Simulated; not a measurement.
**SrBiO₃: band-structure calculation (part 1 of 2)**

The run: band-structure calculation of SrBiO₃ (P2₁/c, 20 atoms in the cell). Method and program: DFT PBE, spin-orbit coupling, plane waves, PAW.

The structure derives from an entry of the Crystallography Open Database.

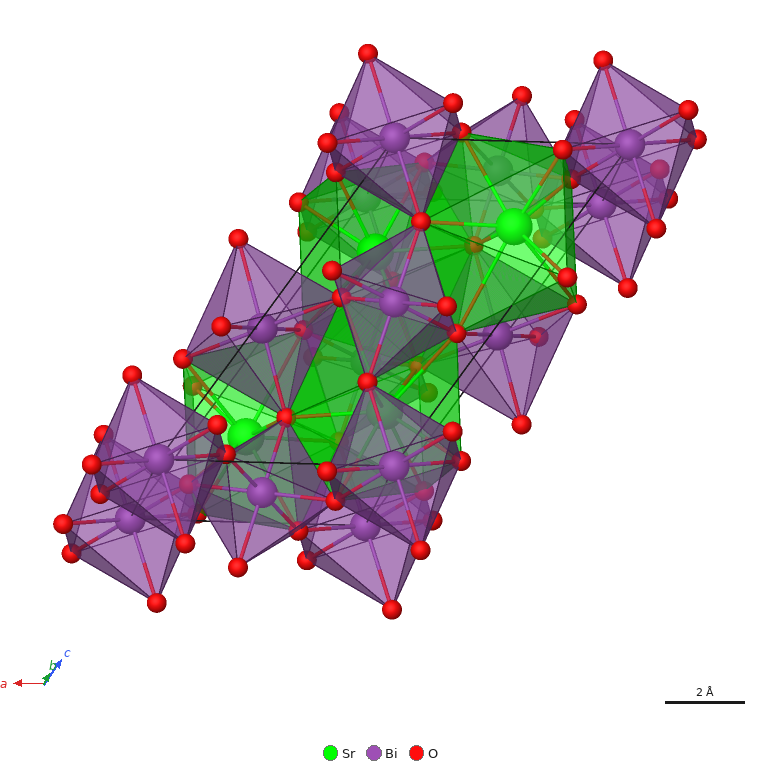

**Figure 1.** The structure as given in the input (polyhedral view of the cell of the calculation, set on other vectors, seen at an oblique angle; polyhedra are completed across the faces of the cell).

The input
```yaml
crystal:
  lattice:
    - [6.0039359481, 0.0, 0.0006439901]
    - [0.0, 6.1902425425, 0.0]
    - [-5.9935906203, 0.0, 8.5860211269]
  atoms:
    - { symbol: Sr, position: [0.7364962204, 0.449835259, 0.7509656388] }
    - { symbol: Sr, position: [0.2635037796, 0.949835259, 0.7490343612] }
    - { symbol: Sr, position: [0.2635037796, 0.550164741, 0.2490343612] }
    - { symbol: Sr, position: [0.7364962204, 0.050164741, 0.2509656388] }
    - { symbol: Bi, position: [0.0, 0.0, 0.0] }
    - { symbol: Bi, position: [0.0, 0.5, 0.5] }
    - { symbol: Bi, position: [0.5, 0.0, 0.5] }
    - { symbol: Bi, position: [0.5, 0.5, 0.0] }
    - { symbol: O, position: [0.153952703, 0.5449941469, 0.7616999018] }
    - { symbol: O, position: [0.846047297, 0.0449941469, 0.7383000982] }
    - { symbol: O, position: [0.846047297, 0.4550058531, 0.2383000982] }
    - { symbol: O, position: [0.153952703, 0.9550058531, 0.2616999018] }
    - { symbol: O, position: [0.7339039776, 0.8062131485, 0.4456340181] }
    - { symbol: O, position: [0.2660960224, 0.3062131485, 0.0543659819] }
    - { symbol: O, position: [0.2660960224, 0.1937868515, 0.5543659819] }
    - { symbol: O, position: [0.7339039776, 0.6937868515, 0.9456340181] }
    - { symbol: O, position: [0.6281593079, 0.2857039036, 0.4390529386] }
    - { symbol: O, position: [0.3718406921, 0.7857039036, 0.0609470614] }
    - { symbol: O, position: [0.3718406921, 0.7142960964, 0.5609470614] }
    - { symbol: O, position: [0.6281593079, 0.2142960964, 0.9390529386] }
basis:
  ecutwfc: 420
kpoints:
  mp_grid: { grid: [8, 6, 4] }
  band_path:
    path:
      - [0.0, 0.0, 0.0]
      - [0.0, 0.5, 0.0]
      - [0.0, 0.5, 0.5]
      - [0.0, 0.0, 0.5]
      - [0.0, 0.0, 0.0]
      - [-0.5, 0.0, 0.5]
      - [-0.5, 0.5, 0.5]
      - [0.0, 0.5, 0.0]
      - [-0.5, 0.5, 0.0]
      - [-0.5, 0.0, 0.0]
      - [0.0, 0.0, 0.0]
    npoints: 10
hamiltonian:
  xc: pbe
scf:
  occupations: { method: gaussian, width: 0.02 }
output:
  forces: true
  stress: true
  eigenvalues: true
  populations: true
  dos: { projected: true, de: 0.02 }
  bader: false
  write_density: true
  write_potential: true
  elf: true
  volumetric_format: npy
magnetization:
  noncollinear: true
  spin_orbit: true
```

Machine: 8 threads of Intel Xeon (Granite Rapids), 32 GiB of memory available, shared host.

Run as:
```bash
dft run input.yaml --threads 8 --pin off --max-ram 22528MiB --backend cpu --events-out ev --progress --plain --runs-dir out
```

The program's output
```
Engine: dft, x86_64-unknown-linux-gnu
Pseudopotentials: kind: paw_fr
Pseudopotential: Sr, paw_fr, valence charge 10, recommended cutoff 420 eV (normal), Sr.paw#standard-fr
Pseudopotential: Bi, paw_fr, valence charge 15, recommended cutoff 420 eV (normal), Bi.paw#standard-fr
Pseudopotential: O, paw_fr, valence charge 6, recommended cutoff 420 eV (normal), O.paw#standard-fr
Functional definition: PBE
  parameter kappa = 0.804
  parameter beta = 0.06672455060314922
  exchange = pbe_x(kappa = kappa, mu = beta*pi^2/3)
  correlation = pbe_c(beta = beta)
non-collinear run that drives no moment, with spin-orbit: no starting moment large enough to seed its density (crystal.atoms[].spin), no starting occupations that ask for one, no magnetisation constraint and no magnetic field, so the semilocal B_xc is pinned to zero
Crystal: 20 atoms, lattice volume = 319.130 Å³
Basis set: ecut = 420 eV, 6273 PW (Γ), exchange–correlation on 90×90×144 points (8 copies of the dense FFT grid, shifted against one another)
Bands: 212, of which v1, the nominal top of the filled ones, is band 172 counted from 1 (171 counted from 0)
Symmetry: 4 space group operations + 4 with time reversal
Magnetic group: BNS 14.76 (UNI 83), of the structure as read, at distance tolerance 6.8e-5 Å
k-points: 72 of 192
Projection manifold: j_resolved (fully-relativistic pseudo-atomic orbitals)
Non-local potential: Sr, projectors of the file, l = 0: 3, l = 1: 4, l = 2: 4
Non-local potential: Bi, projectors of the file, l = 0: 2, l = 1: 4, l = 2: 4, l = 3: 4
Non-local potential: O, projectors of the file, l = 0: 2, l = 1: 4, l = 2: 2
PAW form: soft (Blöchl's): semilocal exchange-correlation on the pseudo side does not see the compensation charge
PAW one-centre angular grid: Sr, 110 points (default); XC on 64 Gauss nodes
PAW one-centre angular grid: Bi, 590 points (default); XC on 96 Gauss nodes
PAW one-centre angular grid: O, 110 points (default); XC on 64 Gauss nodes
Initial density: superposition of atomic densities (chi_scale 0.1, normalization cell, long waves kept (reshape's long-wave potential 0.01 eV rms))
Initial wavefunctions: pseudopotential atomic-orbital guess
Functional: x = pbe(κ = 0.804, μ = 0.2195149727645171), c = pbe(β = 0.06672455060314922)
SCF iter   1: F=—  HF=-70752.486360 eV  |F-HF|=—  |Δ(HF+E_count)|=         —  Δρ=5.67e-2  dr2=1.42e1  dr2_m=0.00e0 (ungated)  ethr=3.10e-3  |M|=0.00e0 ∫|m|=0.00e0 μB  |m|>n=0.0e0 m-floor=0.0e0 τ_xc=0.0e0  β_m=0.30  ⟨swp⟩=8.4  Hψ=43533  notcnv=0  defer=1456
preconditioner: auto → Resta (q_TF=auto, 2.461 Å⁻¹)  ε∞=3.6  [insulator: Δε(μ)=0.448 eV  Ē_g=16.373 eV  σ=0.020 eV  W_gap=1.00  n_scr=90 (ndim 8)  ℏωp=26.6 eV  f_vac=0.000  D(μ)=0.00/eV (n_scr^D=0)  ε∞_Penn≈3.6]
spin=Noncollinear: Resta preconditioning applied to the charge; magnetization (m_x, m_y, m_z) channels mix plain (no charge-response kernel on spin).
SCF iter   2: F=—  HF=-70749.905690 eV  |F-HF|=—  |Δ(HF+E_count)|=    2.58e0  Δρ=4.00e-2  dr2=7.44e0  dr2_m=0.00e0 (ungated)  ethr=3.10e-3  |M|=0.00e0 ∫|m|=0.00e0 μB  |m|>n=0.0e0 m-floor=0.0e0 τ_xc=0.0e0  β_m=0.65  ⟨swp⟩=2.0  Hψ=8931  notcnv=0  defer=2578
SCF iter   3: F=—  HF=-70747.353543 eV  |F-HF|=—  |Δ(HF+E_count)|=    2.55e0  Δρ=1.69e-2  dr2=7.87e-1  dr2_m=0.00e0 (ungated)  ethr=3.10e-3  |M|=0.00e0 ∫|m|=0.00e0 μB  |m|>n=0.0e0 m-floor=0.0e0 τ_xc=0.0e0  β_m=0.57  ⟨swp⟩=3.0  Hψ=12825  notcnv=0  defer=2578
SCF iter   4: F=—  HF=-70747.229481 eV  |F-HF|=—  |Δ(HF+E_count)|=   1.24e-1  Δρ=6.14e-3  dr2=1.08e-1  dr2_m=0.00e0 (ungated)  ethr=4.57e-4  |M|=0.00e0 ∫|m|=0.00e0 μB  |m|>n=0.0e0 m-floor=0.0e0 τ_xc=0.0e0  β_m=0.68  ⟨swp⟩=2.1  Hψ=11306  notcnv=0  defer=2576
SCF iter   5: F=—  HF=-70747.255124 eV  |F-HF|=—  |Δ(HF+E_count)|=   2.56e-2  Δρ=5.51e-3  dr2=8.74e-2  dr2_m=0.00e0 (ungated)  ethr=6.30e-5  |M|=0.00e0 ∫|m|=0.00e0 μB  |m|>n=0.0e0 m-floor=0.0e0 τ_xc=0.0e0  β_m=0.56  ⟨swp⟩=2.3  Hψ=10837  notcnv=0  defer=2576
SCF iter   6: F=—  HF=-70747.243436 eV  |F-HF|=—  |Δ(HF+E_count)|=   1.17e-2  Δρ=1.03e-3  dr2=2.80e-3  dr2_m=0.00e0 (ungated)  ethr=5.08e-5  |M|=0.00e0 ∫|m|=0.00e0 μB  |m|>n=0.0e0 m-floor=0.0e0 τ_xc=0.0e0  β_m=0.75  ⟨swp⟩=2.0  Hψ=9416  notcnv=0  defer=2576
SCF iter   7: F=—  HF=-70747.244405 eV  |F-HF|=—  |Δ(HF+E_count)|=   9.69e-4  Δρ=2.50e-4  dr2=2.31e-4  dr2_m=0.00e0 (ungated)  ethr=1.63e-6  |M|=0.00e0 ∫|m|=0.00e0 μB  |m|>n=0.0e0 m-floor=0.0e0 τ_xc=0.0e0  β_m=0.88  ⟨swp⟩=2.0  Hψ=10465  notcnv=0  defer=2576
SCF iter   8: F=—  HF=-70747.244741 eV  |F-HF|=—  |Δ(HF+E_count)|=   3.35e-4  Δρ=2.37e-4  dr2=1.79e-4  dr2_m=0.00e0 (ungated)  ethr=1.34e-7  |M|=0.00e0 ∫|m|=0.00e0 μB  |m|>n=0.0e0 m-floor=0.0e0 τ_xc=0.0e0  β_m=0.72  ⟨swp⟩=2.0  Hψ=10808  notcnv=0  defer=2576
SCF iter   9: F=—  HF=-70747.244710 eV  |F-HF|=—  |Δ(HF+E_count)|=   3.08e-5  Δρ=1.04e-4  dr2=3.49e-5  dr2_m=0.00e0 (ungated)  ethr=1.04e-7  |M|=0.00e0 ∫|m|=0.00e0 μB  |m|>n=0.0e0 m-floor=0.0e0 τ_xc=0.0e0  β_m=0.63  ⟨swp⟩=2.1  Hψ=10254  notcnv=0  defer=2576
SCF iter  10: F=—  HF=-70747.244497 eV  |F-HF|=—  |Δ(HF+E_count)|=   2.13e-4  Δρ=2.54e-5  dr2=2.26e-6  dr2_m=0.00e0 (ungated)  ethr=2.03e-8  |M|=0.00e0 ∫|m|=0.00e0 μB  |m|>n=0.0e0 m-floor=0.0e0 τ_xc=0.0e0  β_m=0.81  ⟨swp⟩=2.0  Hψ=8733  notcnv=0  defer=2576
SCF iter  11: F=—  HF=-70747.244498 eV  |F-HF|=—  |Δ(HF+E_count)|=   1.12e-6  Δρ=6.20e-6  dr2=1.48e-7  dr2_m=0.00e0 (ungated)  ethr=1.31e-9  |M|=0.00e0 ∫|m|=0.00e0 μB  |m|>n=0.0e0 m-floor=0.0e0 τ_xc=0.0e0  β_m=0.82  ⟨swp⟩=2.0  Hψ=9060  notcnv=0  defer=2576
SCF iter  12: F=-70747.244498 eV  HF=-70747.244498 eV  |F-HF|=4.19e-9  |Δ(HF+E_count)|=   7.58e-8  Δρ=9.82e-7  dr2=3.38e-9  dr2_m=0.00e0 (ungated)  ethr=5.81e-11  |M|=0.00e0 ∫|m|=0.00e0 μB  |m|>n=0.0e0 m-floor=0.0e0 τ_xc=0.0e0  ⟨swp⟩=23.2  Hψ=74715  notcnv=0
SCF 1 converged in 12 iterations: F = -70747.244498 eV  dr2 = 3.38e-9
  greatest PAW one-centre occupation: 0.993 electrons in one spin orbital (limit 2), on the Bi atom at site 7 (counted from 0), in its partial waves of l = 2
```

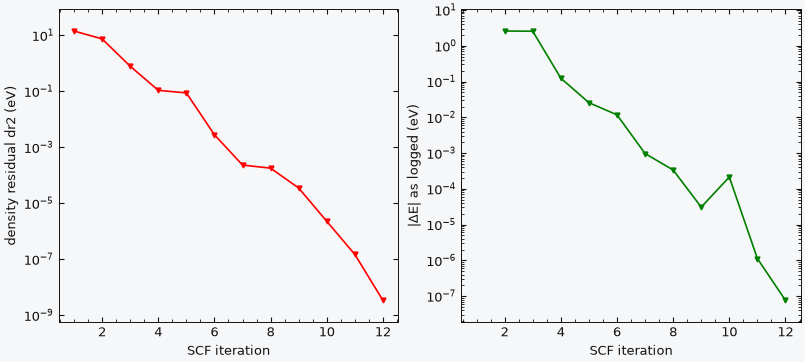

**Figure 2.** Convergence of the self-consistent field: density residual dr2 and size of the energy change against the SCF iteration. The residual falls at every step.

```
NSCF: frozen V_eff on 101 k-points
SCF converged after 12 iterations
Magnetization: |M| = 0.0000 μB,  M = (+0.0000, +0.0000, +0.0000) μB
Absolute magnetization: 0.0000 μB (∫|m|)
  site 0: m = (+0.0000, +0.0000, +0.0000) μB, |m| = 0.0000 μB  (R = 1.04 Å)
  site 1: m = (+0.0000, +0.0000, +0.0000) μB, |m| = 0.0000 μB  (R = 1.04 Å)
  site 2: m = (+0.0000, +0.0000, +0.0000) μB, |m| = 0.0000 μB  (R = 1.04 Å)
  site 3: m = (+0.0000, +0.0000, +0.0000) μB, |m| = 0.0000 μB  (R = 1.04 Å)
  site 4: m = (+0.0000, +0.0000, +0.0000) μB, |m| = 0.0000 μB  (R = 0.96 Å)
  site 5: m = (+0.0000, +0.0000, +0.0000) μB, |m| = 0.0000 μB  (R = 0.96 Å)
  site 6: m = (+0.0000, +0.0000, +0.0000) μB, |m| = 0.0000 μB  (R = 0.89 Å)
  site 7: m = (+0.0000, +0.0000, +0.0000) μB, |m| = 0.0000 μB  (R = 0.89 Å)
  site 8: m = (+0.0000, +0.0000, +0.0000) μB, |m| = 0.0000 μB  (R = 0.89 Å)
  site 9: m = (+0.0000, +0.0000, +0.0000) μB, |m| = 0.0000 μB  (R = 0.89 Å)
  site 10: m = (+0.0000, +0.0000, +0.0000) μB, |m| = 0.0000 μB  (R = 0.89 Å)
  site 11: m = (+0.0000, +0.0000, +0.0000) μB, |m| = 0.0000 μB  (R = 0.89 Å)
  site 12: m = (+0.0000, +0.0000, +0.0000) μB, |m| = 0.0000 μB  (R = 0.89 Å)
  site 13: m = (+0.0000, +0.0000, +0.0000) μB, |m| = 0.0000 μB  (R = 0.89 Å)
  site 14: m = (+0.0000, +0.0000, +0.0000) μB, |m| = 0.0000 μB  (R = 0.89 Å)
  site 15: m = (+0.0000, +0.0000, +0.0000) μB, |m| = 0.0000 μB  (R = 0.89 Å)
  site 16: m = (+0.0000, +0.0000, +0.0000) μB, |m| = 0.0000 μB  (R = 0.89 Å)
  site 17: m = (+0.0000, +0.0000, +0.0000) μB, |m| = 0.0000 μB  (R = 0.89 Å)
  site 18: m = (+0.0000, +0.0000, +0.0000) μB, |m| = 0.0000 μB  (R = 0.89 Å)
  site 19: m = (+0.0000, +0.0000, +0.0000) μB, |m| = 0.0000 μB  (R = 0.89 Å)
Free energy (F): -70747.244498 eV
Harris-Foulkes:  -70747.244498 eV  (|F-HF|=4.19e-9)
Internal energy: -70747.244498 eV  (E = F + TS)
E sigma→0 (E₀):  -70747.244498 eV
Fermi energy:    9.101799 eV
--- Per-component energies (eV) ---
  E_band       = -635.735448
  E_kinetic    = 4286.597450
  E_local      = -12289.314009  (includes V_loc(G=0)·N_el)
  E_nonlocal   = 3655.617262
  E_hartree    = 3911.142452
  E_xc         = -2185.870266
  E_vxc        = -2357.257520  (∫ρ·V_xc dr)
  E_paw        = -55510.258288  (= ΣΔE_a)
  E_vpaw       = -1753.691078  (= ΣTr[D̂ρ^β])
  E_aug_tail   = 0.026709  (compensation charges beyond the density's cutoff)
  E_ewald      = -12615.185809
  E_smearing   = -0.000000  (= −TS)
  E_closure    = -0.000000  (closes the sum)
  Σ components = -70747.244498   (vs F -70747.244498, Δ=0.00e0)
--- Forces (eV/Å), atoms counted from 1 ---
  atom   1  Sr    -0.00413778    -0.01264441    -0.00097218
  atom   2  Sr     0.00413778    -0.01264441     0.00097218
  atom   3  Sr     0.00413778     0.01264441     0.00097218
  atom   4  Sr    -0.00413778     0.01264441    -0.00097218
  atom   5  Bi     0.00000000    -0.00000000    -0.00000000
  atom   6  Bi     0.00000000     0.00000000     0.00000000
  atom   7  Bi     0.00000000     0.00000000     0.00000000
  atom   8  Bi     0.00000000     0.00000000    -0.00000000
  atom   9  O     -0.02052087     0.00843090     0.02264099
  atom  10  O      0.02052087     0.00843090    -0.02264099
  atom  11  O      0.02052087    -0.00843090    -0.02264099
  atom  12  O     -0.02052087    -0.00843090     0.02264099
  atom  13  O     -0.00637523     0.01814478    -0.01009980
  atom  14  O      0.00637523     0.01814478     0.01009980
  atom  15  O      0.00637523    -0.01814478     0.01009980
  atom  16  O     -0.00637523    -0.01814478    -0.01009980
  atom  17  O     -0.01953095    -0.01163124    -0.01175493
  atom  18  O      0.01953095    -0.01163124     0.01175493
  atom  19  O      0.01953095     0.01163124     0.01175493
  atom  20  O     -0.01953095     0.01163124    -0.01175493
  max |Σ_I F_I| component: 1.04e-17 eV/Å
--- Stress (GPa, compression-positive) ---
        0.226958      -0.000000      -0.006981
       -0.000000       0.189859      -0.000000
       -0.006981      -0.000000       0.213959
  P = ⅓ Tr σ = 0.2103 GPa (2.103 kbar)
--- Band table (eV; the first three rows and the last of 72) ---
  k-point 0: bands = ["-24.3477", "-24.3477", "-24.3416", "-24.3416", "-24.3322", "-24.3322", "-24.3272", "-24.3272", "-15.1385", "-15.1385", "-15.1370", "-15.1370", "-15.1231", "-15.1231", "-15.1213", "-15.1213", "-14.9204", "-14.9204", "-14.9187", "-14.9187", "-14.9133", "-14.9133", "-14.9120", "-14.9120", "-12.3595", "-12.3595", "-12.3529", "-12.3529", "-12.3355", "-12.3355", "-12.3268", "-12.3268", "-12.0489", "-12.0489", "-12.0460", "-12.0460", "-12.0124", "-12.0124", "-11.9764", "-11.9764",
      "-11.9726", "-11.9726", "-11.9677", "-11.9677", "-11.9114", "-11.9114", "-11.9107", "-11.9107", "-9.3258", "-9.3258", "-9.1214", "-9.1214", "-8.6391", "-8.6391", "-8.5466", "-8.5466", "-8.2755", "-8.2755", "-8.1516", "-8.1516", "-8.1099", "-8.1099", "-8.1082", "-8.1082", "-8.0464", "-8.0464", "-7.7273", "-7.7273", "-7.4098", "-7.4098", "-7.2375", "-7.2375", "-7.0530", "-7.0530", "-6.9669", "-6.9669", "-6.8011", "-6.8011", "-6.5297", "-6.5297",
      "-6.0314", "-6.0314", "-6.0185", "-6.0185", "-5.9266", "-5.9266", "-5.8379", "-5.8379", "-5.8003", "-5.8003", "-5.7299", "-5.7299", "-5.5737", "-5.5737", "-5.5260", "-5.5260", "-2.2020", "-2.2020", "-0.9176", "-0.9176", "0.4636", "0.4636", "2.0327", "2.0327", "3.1485", "3.1485", "3.4803", "3.4803", "3.9153", "3.9153", "4.0385", "4.0385", "4.1302", "4.1302", "4.2196", "4.2196", "5.6012", "5.6012", "5.7487", "5.7487",
      "5.8800", "5.8800", "6.1955", "6.1955", "6.2601", "6.2601", "6.3475", "6.3475", "6.4942", "6.4942", "6.5406", "6.5406", "6.8252", "6.8252", "6.8865", "6.8865", "6.9402", "6.9402", "6.9877", "6.9877", "7.0146", "7.0146", "7.0397", "7.0397", "7.0631", "7.0631", "7.0731", "7.0731", "7.1548", "7.1548", "7.2201", "7.2201", "7.2748", "7.2748", "7.3445", "7.3445", "7.3490", "7.3490", "7.4128", "7.4128",
      "7.4287", "7.4287", "7.4817", "7.4817", "7.5254", "7.5254", "7.5426", "7.5426", "8.1663", "8.1663", "8.7527", "8.7527", "10.5854", "10.5854", "11.0417", "11.0417", "11.6060", "11.6060", "11.8468", "11.8468", "12.7042", "12.7042", "12.8377", "12.8377", "13.2259", "13.2259", "13.6161", "13.6161", "14.1547", "14.1547", "14.8607", "14.8607", "14.8851", "14.8851", "15.2137", "15.2137", "15.4337", "15.4337", "15.5854", "15.5854",
      "15.6366", "15.6366", "15.6681", "15.6681", "15.8337", "15.8337", "15.8360", "15.8360", "16.0583", "16.0583", "16.1427", "16.1427"]
```

Run time: the PBE single point with spin-orbit coupling behind this (20 atoms in its input) took 5.3 min (wall time) on 8 threads of Intel Xeon 6975P-C (Granite Rapids). The machine was shared, and the program was a development build.
